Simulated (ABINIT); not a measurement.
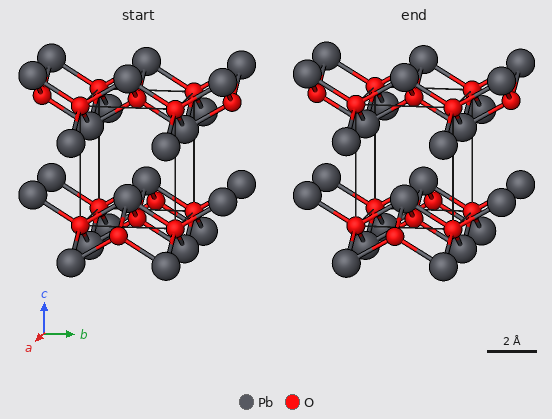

The structure of a crystal of PbO (set up in P4/nmm) before (left) and after (right) a relaxation, at one scale.

Style: ball-and-stick. Shown: the cell of the calculation, slightly off an axis.

The run lets cell and atoms move.

These are results of ABINIT 10.8.3, Kohn-Sham DFT of a periodic cell, PBE, spin-orbit coupling, JTH PAW PBE v2.0, not measurements.

The input:
```
# Pseudopotentials
pp_dirpath "./"
pseudos "Pb.GGA_PBE-JTH.xml, O.GGA_PBE-JTH.xml"

# Structure
acell 7.5400072373 7.5400072373 9.4675278844
rprim
     1.0000000000     0.0000000000     0.0000000000
     0.0000000000     1.0000000000     0.0000000000
     0.0000000000     0.0000000000     1.0000000000
ntypat 2
znucl 82 8
natom 4
typat 1 1 2 2
chkprim 0
chksymtnons 0
tolsym 1.0e-6
xred
            1/2            0.0   0.7600000000
            0.0            1/2   0.2400000000
            1/2            1/2            0.0
            0.0            0.0            0.0

# Plane-wave basis
ecut 625.861884 eV
pawecutdg 45.0
pawxcdev 0
ecutsm 0.5

# k points
kptopt 4
ngkpt 5 5 4
nshiftk 1
shiftk 0.0 0.0 0.0

# Exchange and correlation
ixc 11

# Bands and occupations
nband 48
occopt 3
tsmear 0.05 eV

# Spin
nspinor 2
nspden 1
pawspnorb 1

# SCF cycle
nstep 80
tolvrs 1.0e-10

# Output
iomode 3
prteig 0
prtebands 0
prtwf 0
prtden 0

# Relaxation
ionmov 2
optcell 2
ntime 50
tolmxf 2.0e-5
dilatmx 1.08
```

Command:
```bash
abinit run.abi > log 2>&1
```

**Describe what moved and what it gained.**

The run was cut off at its time limit before the relaxation converged, so the last structure is only a point on the way. The largest moves relative to the cell, 0.028 Å, are those of Pb atoms. O stays in place. The volume changes by +6.3 %, with a = b 3.990 → 4.078 Å (+2.2 %), c 5.010 → 5.096 Å (+1.7 %). Among the contacts that change: O–Pb 2.329 → 2.364 Å. The space group stays P4/nmm (No. 129). After 4 geometry steps the energy has fallen by 39.4 meV per cell of the calculation. The largest force component goes from 0.043 to 0.26 eV/Å. Pressure: 2.89 GPa at the start and −0.57 GPa at the end.

Limits of the set-up: without a dispersion correction the spacing of layers or molecules that only dispersion holds together is unreliable.

The PBE cell relaxation with spin-orbit coupling behind this (4 atoms in its input) was stopped at its time limit after 25 min of wall time on one thread of Intel Xeon 6975P-C (Granite Rapids). The host was shared with other jobs, which can slow a run.
